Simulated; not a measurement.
System: ScGa₃, space group Pm-3m (No. 221).

Starting cell:
```
CELL_PARAMETERS angstrom
4.09500 0.00000 0.00000
0.00000 4.09500 0.00000
0.00000 0.00000 4.09500
ATOMIC_POSITIONS crystal
Sc 0.00000 0.00000 0.00000
Ga 0.00000 0.50000 0.50000
Ga 0.50000 0.00000 0.50000
Ga 0.50000 0.50000 0.00000
```

Input of one of the runs behind the figure:
```
crystal:
  lattice:
    - [4.1086047511, 0.0, 0.0]
    - [0.0, 4.1086047511, 0.0]
    - [0.0, 0.0, 4.1086047511]
  atoms:
    - { symbol: Sc, position: [0.0, 0.0, 0.0] }
    - { symbol: Ga, position: [0.0, 0.5, 0.5] }
    - { symbol: Ga, position: [0.5, 0.0, 0.5] }
    - { symbol: Ga, position: [0.5, 0.5, 0.0] }
kpoints:
  mp_grid: { grid: [9, 9, 9] }
scf:
  occupations: { method: fermi_dirac, width: 0.05 }
hamiltonian:
  xc: lda
  pseudopotentials: { kind: all_electron, datasets: crystal }
output:
  forces: true
  stress: true
  eigenvalues: true
  efg: { contact_densities: true }
```

Run as:
```bash
dft run input.yaml --threads 1 --pin off --max-ram 4096MiB --backend cpu --events-out ev --progress --plain --runs-dir out
```

Computed with an electronic-structure code: periodic Kohn-Sham DFT of a crystal at fixed atoms, scaled to the stated factor times the given cell; pressure positive in compression. Level: LDA.

method all-electron PAW; relativity scalar; k mesh 9×9×9; occupations Fermi–Dirac; smearing width 0.05 eV; nucleus Gaussian.

V(given) is 17.17 Å³/atom.

What does the calculation give for the pressure and largest field gradient Vzz against V/V(given)? The V/V(given) takes the values 0.94, 0.98, 1.01, 1.04.

The pressure falls from −0.704 GPa at V/V(given) 0.94 to −7.840 GPa at 1.04. The largest field gradient Vzz falls from 6.792 1e21 V/m² at V/V(given) 0.94 to 6.400 1e21 V/m² at 1.04.

| V/V(given) | pressure (GPa) | largest field gradient Vzz (1e21 V/m²) |
| --- | --- | --- |
| 0.94 | −0.704 | 6.792 |
| 0.98 | −4.033 | 6.618 |
| 1.01 | −6.093 | 6.503 |
| 1.04 | −7.840 | 6.400 |

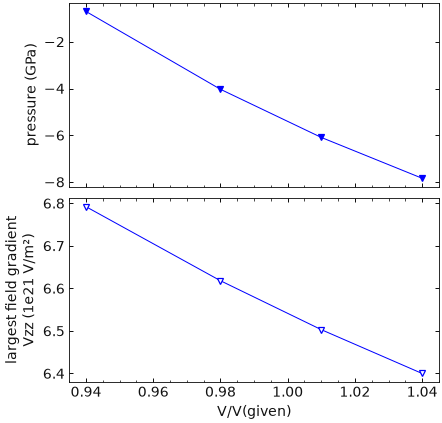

Limits of the calculation: no gap: field gradients move with the k mesh; the volumes run don't bracket the minimum of the energy, so any equilibrium value is extrapolated.

Time and hardware: 4 timed runs behind this (inputs of 4 atoms) took 10 to 12 s of wall time each, on one thread of Arm Neoverse V2. The hosts were shared, so the times are rough. The program was a development build.
